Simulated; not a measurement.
# What a change does: geometry relaxation on AlNi

System: AlNi (Pm-3m, 2 atoms in the cell).
Method of the first run: Kohn-Sham DFT of a periodic cell, revPBE with D4, all-electron LAPW, scalar-relativistic, spin-polarised.

The structure derives from an entry of the Crystallography Open Database. Text and figures count atoms from 1; the logs count them from 0 in places.

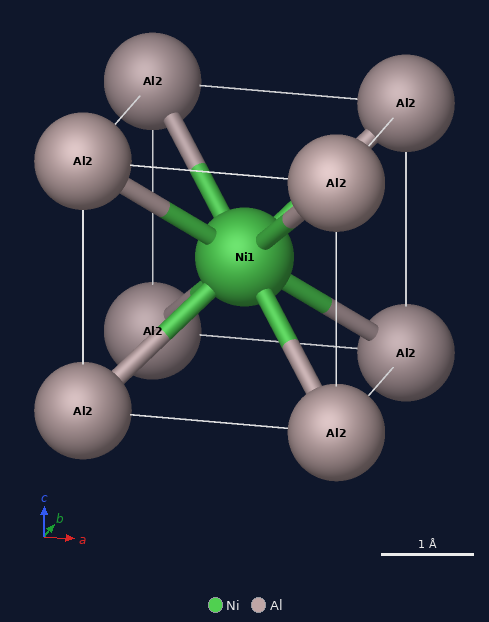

The structure as given in the input (ball-and-stick view of the cell of the calculation, seen at an oblique angle; atoms are numbered from 1 in the order of the input). An atom can appear more than once, as a periodic image. Near neighbours in the periodic cell (some may lie outside the picture): Ni has 8 Al at 2.50 Å; Al has 8 Ni at 2.50 Å.

## Input, the first run
```yaml
crystal:
  lattice:
    - [2.881, 0.0, 0.0]
    - [0.0, 2.881, 0.0]
    - [0.0, 0.0, 2.881]
  atoms:
    - { symbol: Ni, position: [0.5, 0.5, 0.5], spin: 1.0 }
    - { symbol: Al, position: [0.0, 0.0, 0.0] }
kpoints:
  mp_grid: { grid: [9, 9, 9] }
scf:
  occupations: { method: fermi_dirac, width: 0.05 }
hamiltonian:
  xc: revpbe
  dispersion: d4
  pseudopotentials: { kind: all_electron, lapw: { basis_error: 0.001 } }
magnetization:
  spin_polarized: true
output:
  forces: true
  stress: true
relax:
  f_tol: 0.02
  max_steps: 60
  cell: {}
```

Launched with:
```bash
dft run input.yaml --threads 2 --pin off --max-ram 6144MiB --backend cpu --events-out ev --progress --plain --runs-dir out
```

Hardware: 2 threads of Arm Neoverse V1, 24 GiB of memory available, shared host.

## Output, shortened to warnings, some set-up lines, iterations and results (the first run)
```
WARN: the starting moments were not kept: the SCF closed with an absolute magnetisation of 1.2e-6 μB, where they sum to 1 μB in size (1 site). That is at most 0.1 of that sum. Measured as dr2_m measures the in/out step, that magnetisation stands 1.0e-13 eV from none, at or under the dr2_threshold of 1.0e-7 eV: it is no larger than a step whose dr2_m would equal this threshold. The system may hold …
Basis set: ecut = 275.34186356682875 eV, 251 PW (Γ), exchange–correlation at level 2
Symmetry: 48 space group operations
k-points: 35 of 729
Initial density: superposition of atomic densities (chi_scale 0.1, normalization cell)
[...]
SCF iter   1: F=—  HF=-47998.688069 eV  |F-HF|=—  |Δ(HF+E_count)|=         —  Δρ=3.01e-2 (↑1.60e-2 ↓3.01e-2)  dr2=4.03e-1  dr2_m=7.09e-2  M=0.377 μB ∫|m|=0.502 μB  β_m=0.30  …
SCF iter   2: F=—  HF=-47998.761463 eV  |F-HF|=—  |Δ(HF+E_count)|=   7.34e-2  Δρ=2.12e-2 (↑1.29e-2 ↓2.12e-2)  dr2=1.79e-1  dr2_m=4.13e-2  M=0.347 μB ∫|m|=0.461 μB  β_m=0.54  …
SCF iter   3: F=—  HF=-47998.967185 eV  |F-HF|=—  |Δ(HF+E_count)|=         —  Δρ=2.12e-2 (↑8.84e-3 ↓2.12e-2)  dr2=1.26e-1  dr2_m=3.96e-2  M=0.076 μB ∫|m|=0.131 μB  β_m=0.54  …
SCF iter   4: F=—  HF=-47999.106069 eV  |F-HF|=—  |Δ(HF+E_count)|=   1.39e-1  Δρ=1.65e-2 (↑1.65e-2 ↓6.86e-3)  dr2=1.30e-1  dr2_m=9.81e-3  M=0.065 μB ∫|m|=0.107 μB  β_m=0.46  …
SCF iter   5: F=—  HF=-47998.883865 eV  |F-HF|=—  |Δ(HF+E_count)|=   2.22e-1  Δρ=1.03e-2 (↑3.77e-3 ↓1.03e-2)  dr2=3.15e-2  dr2_m=8.22e-3  M=0.043 μB ∫|m|=0.076 μB  β_m=0.50  …
[... 34 lines ...]
SCF iter   1: F=—  HF=-47998.852894 eV  |F-HF|=—  |Δ(HF+E_count)|=         —  Δρ=3.13e-7 (↑3.13e-7 ↓3.13e-7)  dr2=1.02e-10  dr2_m=7.51e-20  M=0.000 μB ∫|m|=0.000 μB  β_m=0.65 …
SCF iter   2: F=—  HF=-47998.852894 eV  |F-HF|=—  |Δ(HF+E_count)|=   8.08e-9  Δρ=4.91e-8 (↑4.91e-8 ↓4.91e-8)  dr2=1.61e-12  dr2_m=4.79e-20  M=0.000 μB ∫|m|=0.000 μB  β_m=0.38 …
SCF iter   3: F=-47998.852894 eV  HF=-47998.852894 eV  |F-HF|=3.60e-9  |Δ(HF+E_count)|=   1.13e-9  Δρ=7.59e-7 (↑7.59e-7 ↓7.59e-7)  dr2=6.79e-10  dr2_m=2.12e-20  M=-0.000 μB …
SCF 5 converged in 3 iterations: F = -47998.852894 eV  dr2 = 6.79e-10
relax step   5: F+E_penalty+E_count = -47998.85289360 eV  Δ(F+E_penalty+E_count) = -1.818e-6 eV  max|allowed force component| = 5.752e-32 eV/Å  Δτ_max = 0.0000 Å  P = +0.000 …
basis re-selected at this cell: Δ(F+E_penalty+E_count) = -1.818e-6 eV, ΔP = -0.000 GPa vs the last step (what re-selecting the basis moved, after the strain that the cell walked since its last selection, with what the two solves' SCF thresholds leave and, on support functions, any second-order …
SCF converged after 3 iterations
Magnetization: -0.0000 μB (14.5000 up, 14.5000 down)
Absolute magnetization: 0.0000 μB (∫|ρ↑−ρ↓|)
Spin contamination: 0.0000 ħ² per cell (⟨S²⟩ above its minimum at these occupations)
Per-site moments (μB) at R_I (Å): [(-8.332889933626575e-11, 1.2955124145821026), (1.2276402117095131e-11, 1.1005253181958468)]
Free energy (F): -47998.852894 eV
Harris-Foulkes:  -47998.852894 eV  (|F-HF|=3.60e-9)
Internal energy: -47998.846569 eV  (E = F + TS)
E sigma→0 (E₀):  -47998.849731 eV
Entropy (-TS):   -0.006324 eV (-3.162 meV/atom)
Fermi energy:    16.002367 eV
--- Per-component energies (eV) ---
  E_band       = -761.051486
  E_kinetic    = 48677.931035
  E_xc         = -2246.788256
  E_electrostatic = -94428.455409  (all electrons and nuclei)
  E_disp       = -1.533939  (pairwise vdW)
  E_smearing   = -0.006324  (= −TS)
  E_closure    = 0.000000  (closes the sum)
  E_atoms      = -47985.855566  (free atoms, spherical and without spin; not in F)
  Σ components = -47998.852894   (vs F -47998.852894, Δ=0.00e0)
  Basis errors (estimates in eV, not in F): energy 2.9e-4 per atom: plane waves 2.7e-4 (1.4e-4 summed), levels above the bands 5.4e-45, relativity 3.6e-9, radial functions 2.7e-5, core shells 3.3e-11; eigenvalues (radial functions only) 8.7e-7; not estimated: angular momenta, meshes, grids; target …
--- Forces (eV/Å), atoms counted from 1 ---
  atom   1  Ni    -0.00000000    -0.00000000    -0.00000000
  atom   2  Al    -0.00000000    -0.00000000    -0.00000000
  max |Σ_I F_I| component: 1.73e-31 eV/Å
--- Stress (GPa, compression-positive) ---
        0.000314       0.000000       0.000000
        0.000000       0.000314       0.000000
        0.000000       0.000000       0.000314
  P = ⅓ Tr σ = 0.0003 GPa (0.003 kbar)
--- Relaxed structure (4 steps of the walk, 4 accepted, 1 SCFs on fresh bases) ---
  F+E_penalty+E_count = -47998.85289360 eV   max|allowed force component| = 5.752e-32 eV/Å   (the final SCF, on the basis selected at the relaxed cell)
  cell:  # Å, volume = 23.2046 Å³
[...]
```

For the second run the input was changed thus:
```diff
-  xc: revpbe
-  dispersion: d4
+  xc: rpbe
-  f_tol: 0.02
+  f_tol: 0.01
```

Predict how the results change.

The total energies belong to different models, so their difference says nothing on which is more stable or more accurate. The volume per atom goes from 11.60 to 12.39 Å³. The functional changes from revPBE to RPBE. The number of SCF iterations is the same.

## Output, shortened to warnings, some set-up lines, iterations and results (the second run)
```
WARN: the starting moments were not kept: the SCF closed with an absolute magnetisation of 8.7e-7 μB, where they sum to 1 μB in size (1 site). That is at most 0.1 of that sum. Measured as dr2_m measures the in/out step, that magnetisation stands 4.3e-14 eV from none, at or under the dr2_threshold of 1.0e-7 eV: it is no larger than a step whose dr2_m would equal this threshold. The system may hold …
Basis set: ecut = 275.3052279359972 eV, 251 PW (Γ), exchange–correlation at level 2
Symmetry: 48 space group operations
k-points: 35 of 729
Initial density: superposition of atomic densities (chi_scale 0.1, normalization cell)
[...]
SCF iter   1: F=—  HF=-47999.453414 eV  |F-HF|=—  |Δ(HF+E_count)|=         —  Δρ=3.01e-2 (↑1.60e-2 ↓3.01e-2)  dr2=4.04e-1  dr2_m=7.06e-2  M=0.377 μB ∫|m|=0.504 μB  β_m=0.30  …
SCF iter   2: F=—  HF=-47999.525105 eV  |F-HF|=—  |Δ(HF+E_count)|=   7.17e-2  Δρ=2.12e-2 (↑1.29e-2 ↓2.12e-2)  dr2=1.80e-1  dr2_m=4.11e-2  M=0.348 μB ∫|m|=0.463 μB  β_m=0.54  …
SCF iter   3: F=—  HF=-47999.730845 eV  |F-HF|=—  |Δ(HF+E_count)|=         —  Δρ=2.11e-2 (↑8.78e-3 ↓2.11e-2)  dr2=1.26e-1  dr2_m=3.92e-2  M=0.077 μB ∫|m|=0.133 μB  β_m=0.54  …
SCF iter   4: F=—  HF=-47999.872670 eV  |F-HF|=—  |Δ(HF+E_count)|=   1.42e-1  Δρ=1.65e-2 (↑1.65e-2 ↓6.97e-3)  dr2=1.33e-1  dr2_m=9.62e-3  M=0.067 μB ∫|m|=0.109 μB  β_m=0.46  …
SCF iter   5: F=—  HF=-47999.645626 eV  |F-HF|=—  |Δ(HF+E_count)|=   2.27e-1  Δρ=1.02e-2 (↑3.77e-3 ↓1.02e-2)  dr2=3.08e-2  dr2_m=8.21e-3  M=0.044 μB ∫|m|=0.078 μB  β_m=0.50  …
[... 34 lines ...]
SCF iter   1: F=—  HF=-47999.620064 eV  |F-HF|=—  |Δ(HF+E_count)|=         —  Δρ=3.79e-7 (↑3.79e-7 ↓3.79e-7)  dr2=1.71e-10  dr2_m=5.44e-20  M=-0.000 μB ∫|m|=0.000 μB  …
SCF iter   2: F=—  HF=-47999.620064 eV  |F-HF|=—  |Δ(HF+E_count)|=   1.49e-8  Δρ=5.76e-8 (↑5.76e-8 ↓5.76e-8)  dr2=3.04e-12  dr2_m=3.85e-20  M=-0.000 μB ∫|m|=0.000 μB  …
SCF iter   3: F=-47999.620064 eV  HF=-47999.620064 eV  |F-HF|=7.97e-9  |Δ(HF+E_count)|=   2.27e-9  Δρ=1.03e-6 (↑1.03e-6 ↓1.03e-6)  dr2=1.42e-9  dr2_m=1.19e-20  M=-0.000 μB …
SCF 5 converged in 3 iterations: F = -47999.620064 eV  dr2 = 1.42e-9
relax step   5: F+E_penalty+E_count = -47999.62006405 eV  Δ(F+E_penalty+E_count) = +2.505e-6 eV  max|allowed force component| = 1.952e-31 eV/Å  Δτ_max = 0.0000 Å  P = +0.004 …
basis re-selected at this cell: Δ(F+E_penalty+E_count) = +2.505e-6 eV, ΔP = -0.000 GPa vs the last step (what re-selecting the basis moved, after the strain that the cell walked since its last selection, with what the two solves' SCF thresholds leave and, on support functions, any second-order …
SCF converged after 3 iterations
Magnetization: -0.0000 μB (14.5000 up, 14.5000 down)
Absolute magnetization: 0.0000 μB (∫|ρ↑−ρ↓|)
Spin contamination: 0.0000 ħ² per cell (⟨S²⟩ above its minimum at these occupations)
Per-site moments (μB) at R_I (Å): [(-6.981792921578744e-11, 1.324440378110726), (7.696954185121285e-12, 1.1249140051665516)]
Free energy (F): -47999.620064 eV
Harris-Foulkes:  -47999.620064 eV  (|F-HF|=7.97e-9)
Internal energy: -47999.613011 eV  (E = F + TS)
E sigma→0 (E₀):  -47999.616538 eV
Entropy (-TS):   -0.007053 eV (-3.526 meV/atom)
Fermi energy:    14.798283 eV
--- Per-component energies (eV) ---
  E_band       = -792.788558
  E_kinetic    = 48675.884295
  E_xc         = -2247.978970
  E_electrostatic = -94427.518336  (all electrons and nuclei)
  E_smearing   = -0.007053  (= −TS)
  E_closure    = 0.000000  (closes the sum)
  E_atoms      = -47988.252797  (free atoms, spherical and without spin; not in F)
  Σ components = -47999.620064   (vs F -47999.620064, Δ=0.00e0)
  Basis errors (estimates in eV, not in F): energy 2.7e-4 per atom: plane waves 2.4e-4 (1.3e-4 summed), levels above the bands 8.3e-43, relativity 3.5e-9, radial functions 3.1e-5, core shells 1.4e-11; eigenvalues (radial functions only) 8.0e-7; not estimated: angular momenta, meshes, grids; target …
--- Forces (eV/Å), atoms counted from 1 ---
  atom   1  Ni     0.00000000     0.00000000    -0.00000000
  atom   2  Al     0.00000000    -0.00000000    -0.00000000
  max |Σ_I F_I| component: 3.99e-31 eV/Å
--- Stress (GPa, compression-positive) ---
        0.003926       0.000000      -0.000000
        0.000000       0.003926       0.000000
       -0.000000       0.000000       0.003926
  P = ⅓ Tr σ = 0.0039 GPa (0.039 kbar)
--- Relaxed structure (4 steps of the walk, 4 accepted, 1 SCFs on fresh bases) ---
  F+E_penalty+E_count = -47999.62006405 eV   max|allowed force component| = 1.952e-31 eV/Å   (the final SCF, on the basis selected at the relaxed cell)
  cell:  # Å, volume = 24.7884 Å³
    - [2.9157431620581162, 3.6813348416151846e-34, 0.0]
[...]
```

## The two runs side by side

```tsv
quantity	the first run	the second run
outcome	converged	converged
free energy per atom (eV)	−23999.4264	−23999.8100
energy per atom, smearing taken to zero (eV)	−23999.4249	−23999.8083
net moment of the cell (μB)	0.00	0.00
absolute moment of the cell (μB)	0.00	0.00
pressure (GPa)	0.00	0.00
volume per atom (Å³)	11.60	12.39
largest force (eV/Å)	0.000	0.000
SCF iterations	34	34
irreducible k-points	35	35
wall time (shared host)	31 s	30 s
```

For both runs: Warnings: starting moments were lost or changed.
